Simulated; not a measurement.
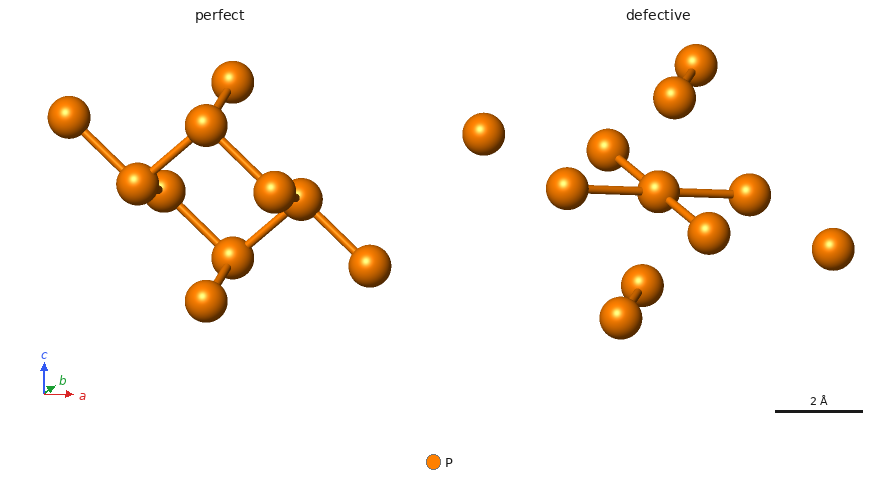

Left: perfect P. Right: the same region with one point defect, after relaxing the atoms in a supercell of 8 sites. The picture is a ball-and-stick view of the atoms within 4.1 Å of one point, in a slice 3.4 Å thick across the line of sight, seen slightly off an axis.

Computed with an electronic-structure code, DFT PBE+D3(BJ), scalar-relativistic, plane waves, PAW. Settings: plane-wave cutoff 420 eV; k-point mesh 5 × 5 × 5; occupations gaussian; smearing width 0.1 eV; no spin polarisation. The cell is small and the k-mesh coarse, so the numbers are rough. The axes drawn are those of the host's conventional cell.

Question: What kind of defect was made?

Answer: An extra phosphorus atom is put between the host's atoms (an interstitial).

The charge state of the cell is 0.

Question: How does the lattice respond?

Answer: The P atom starts with 6 P at 2.01 to 2.09 Å around its place and ends with 4 P at 2.28 to 2.50 Å. Of the host's atoms, a phosphorus atom moves furthest from its site, by 1.09 Å. Relaxing the atoms from the host's sites lowers the energy by 6.49 eV. At a tolerance of 0.02 Å the relaxed supercell has space group P-1.

Wall times, where recorded: PBE+D3(BJ) single point (8 atoms), 3.2 s on 4 threads of Arm Neoverse V2; PBE+D3(BJ) relaxation (9 atoms), 64 s on 4 threads of Intel Xeon 6975P-C (Granite Rapids). Each time covers all that its run computed. The machines were shared, and the program was a development build.
